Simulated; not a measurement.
System: InAs (space group Fm-3m).

Computed with an electronic-structure code: plane-wave DFT, no spin polarisation; energies at scaled volumes of the given cell, shape and fractions fixed, counted from the fit's minimum, third-order Birch-Murnaghan fit. All runs: no spin polarisation.

- k mesh: 8×8×8
- occupations: Fermi–Dirac
- smearing width: 0.05 eV
- potentials: built-in PAW

Settings that differ: r2SCAN: density cutoff 2000 eV, wave cutoff 500 eV; PBEsol: density cutoff 1680 eV, wave cutoff 420 eV.

Predict the pressure against volume, with one curve for each functional. The cases: r2SCAN; PBEsol.

The fitted equilibrium volumes, smallest first, are PBEsol 22.600, r2SCAN 22.952 Å³/atom. The fitted bulk moduli, smallest first, are r2SCAN 69.6, PBEsol 71.5 GPa. For r2SCAN, the pressure falls from 1.82 GPa at volume 22.39 Å³/atom to −5.37 GPa at 25.25 Å³/atom, and changes sign near 22.95 Å³/atom. For PBEsol, the pressure falls from 0.68 GPa at volume 22.39 Å³/atom to −6.04 GPa at 25.25 Å³/atom, and changes sign near 22.61 Å³/atom.

r2SCAN:
| volume (Å³/atom) | pressure (GPa) |
| --- | --- |
| 22.39 | 1.82 |
| 22.87 | 0.25 |
| 23.34 | −1.13 |
| 23.82 | −2.39 |
| 24.30 | −3.50 |
| 24.77 | −4.49 |
| 25.25 | −5.37 |

PBEsol:
| volume (Å³/atom) | pressure (GPa) |
| --- | --- |
| 22.39 | 0.68 |
| 22.87 | −0.82 |
| 23.34 | −2.14 |
| 23.82 | −3.31 |
| 24.30 | −4.34 |
| 24.77 | −5.24 |
| 25.25 | −6.04 |

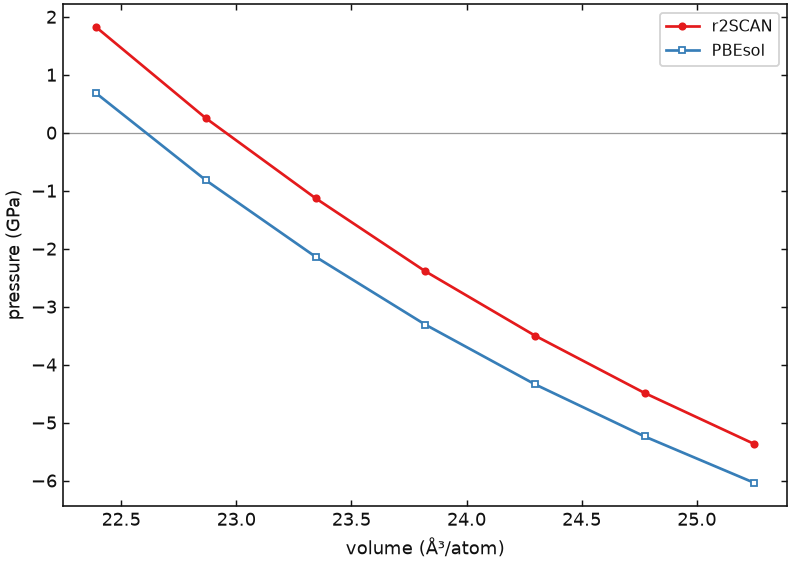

Wall times with 2 atoms in the input: PBEsol single point (7 runs), 0.95 to 1.2 s each; r2SCAN single point (7 runs), 2.1 to 3 s each; PBEsol equation of state, 7.4 s; r2SCAN equation of state, 17 s. They ran on 2 threads of Arm Neoverse V1. This isn't a like-for-like benchmark. The hosts were shared with other jobs. The program was a development build.
